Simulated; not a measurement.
# Ca: what the fields show

Input

```
crystal:
  lattice:
    - [0.0, -4.322378904, 4.322378904]
    - [-4.322378904, 0.0, 4.322378904]
    - [-4.322378904, -4.322378904, 0.0]
  atoms:
    - { symbol: Ca, position: [0.75, 0.75, 0.75] }
    - { symbol: Ca, position: [0.5, 0.5, 0.5] }
    - { symbol: Ca, position: [0.25, 0.25, 0.25] }
    - { symbol: Ca, position: [0.0, 0.0, 0.0] }
basis:
  ecutwfc: 420
kpoints:
  mp_grid: { grid: [8, 8, 8] }
hamiltonian:
  xc: pbesol
scf:
  occupations: { method: gaussian, width: 0.1 }
output:
  forces: true
  stress: true
  eigenvalues: true
  write_density: true
  write_potential: true
  elf: true
  volumetric_format: npy
relax:
  adjacent_minimum: "off"
  f_tol: 0.015
  max_steps: 60
  cell: { stress_tol: 0.15 }
```

Command:

```sh
dft run input.yaml --threads 1 --pin off --max-ram 2560MiB --backend cpu --events-out ev --progress --plain --runs-dir out
```

The fields are those of the relaxed geometry.

Space group Im-3m.

These are results of an electronic-structure code, DFT PBEsol, scalar-relativistic, plane waves, PAW, not measurements.

Core electrons are frozen (PAW), and the valence fields are smoothed inside the atomic spheres.

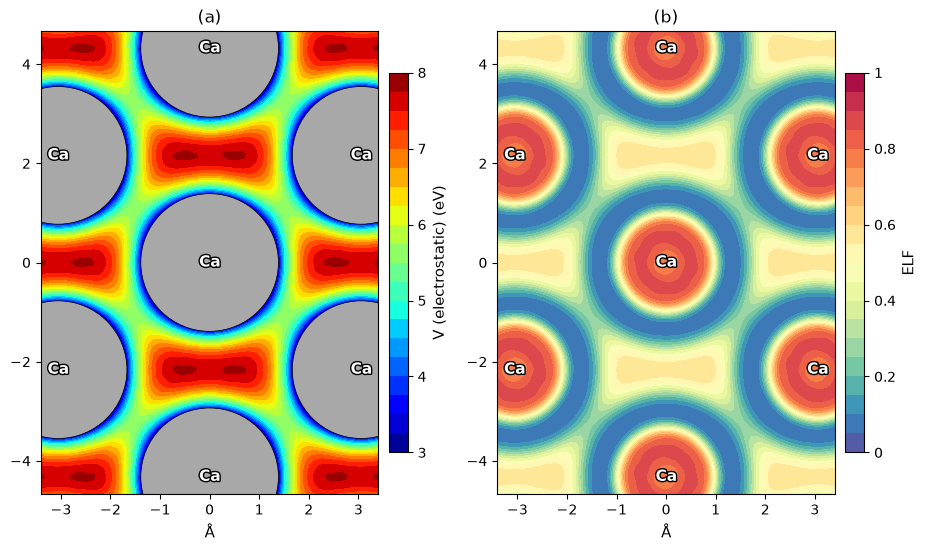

Figure 1. (a) electrostatic potential energy of an electron; (b) ELF on the (101̄) plane of the calculation cell. Grey discs cover the atomic cores in the potential map.

Question: Read the bonding off the picture.

Answer: The plane passes through Ca nuclei.
Ca–Ca (3.74 Å): the ELF is about 0.25 at the midpoint (no localised pair shows between them).
The features right at Ca lie inside the PAW spheres, where the map follows smoothed inner orbitals and isn't to be read closely.
Outside the cores the potential energy rises away from the atoms and is highest about 2.2 Å from the nearest atoms; its zero is arbitrary.

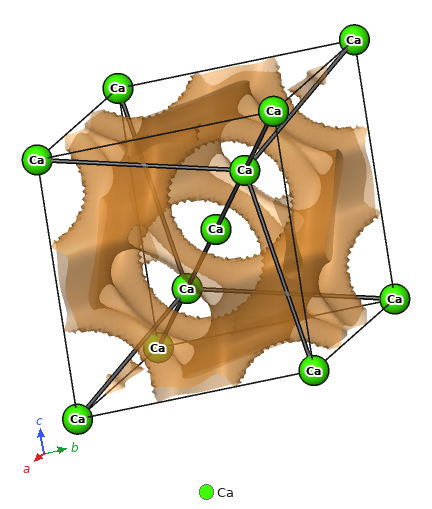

Figure 2. Isosurface of the electron localisation function at 0.55 (orange), seen slightly off an axis. Core shells and regions of very low density are left out. Sticks mark near contacts.

Question: Where are the electrons localised?

Answer: The surface consists of one network that runs through the whole crystal, counted in one cell of 4 atoms. Regions shared between cells count once. There are no localised bonds or lone pairs at this value.

Question: Metal or insulator at this level of theory?

Answer: It has no gap at the Fermi level in this calculation.

Time and hardware: the PBEsol cell relaxation behind this (4 atoms in its input) needed 9 s of wall time on one thread of Intel Xeon 6975P-C (Granite Rapids), with a peak memory of 0.47 GiB. The host was shared with other jobs. The program was a development build.
